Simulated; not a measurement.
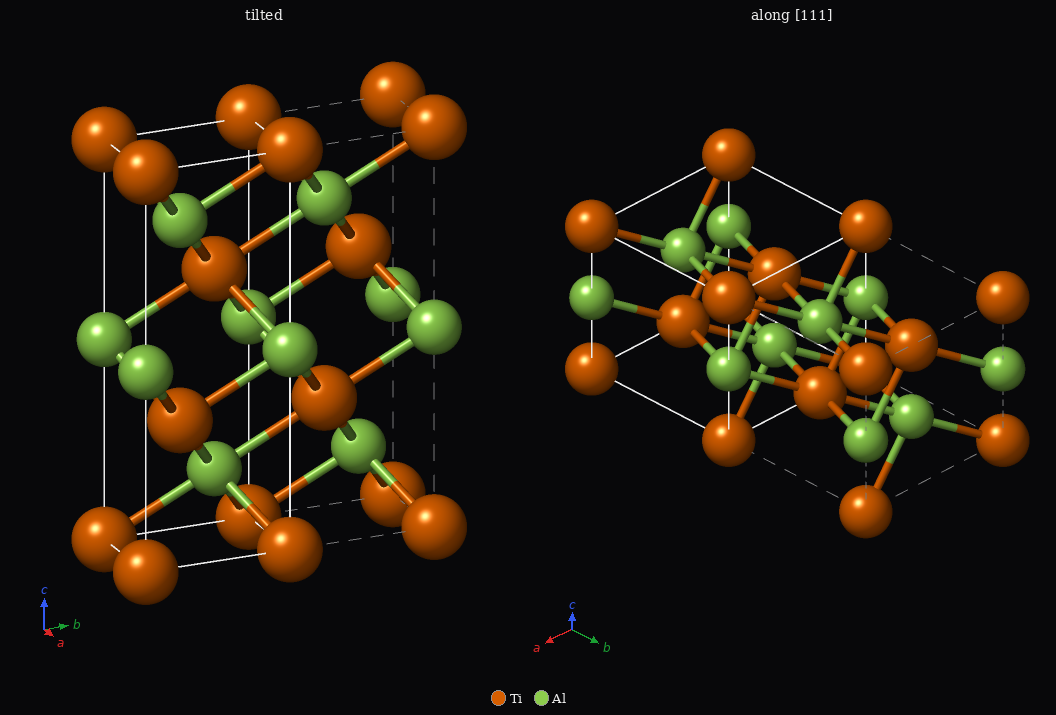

An orthographic ball-and-stick view of the structure, slightly off an axis and along [111]. The picture spans 1×2×1 cells, one conventional unit cell being drawn with solid lines. Cell: a = 3.767 Å, b = 3.767 Å, c = 7.843 Å, α = 90.00°, β = 90.00°, γ = 120.00°.

The formula is TiAl. It belongs to space group R-3m (No. 166) and has a rhombohedral (trigonal R) lattice. With Z = 3, the cell contains 3 Ti, 3 Al. The neighbours of Ti are six Al in a distorted octahedral arrangement at about 2.5 Å. Al bonds to six Ti in a distorted octahedral arrangement at about 2.5 Å. Some metal-metal contacts may not be counted. The bonds build a three-dimensional framework.

The model was built from a structure listed in the Materials Project. The cell was then strained or its atoms displaced on purpose. It went into a calculation with the program.

At this level of theory the run's own cell isn't at rest (compressed, at 10 GPa), so its distances can differ from those at equilibrium, the more so the softer the solid.

A run of the PBEsol single point behind this (2 atoms in its input) took 2.8 s (wall time) on one thread of AMD EPYC 9R45 (Zen 5), with a peak memory of 0.46 GiB. The host was shared, so the time is rough. The program was a development build.
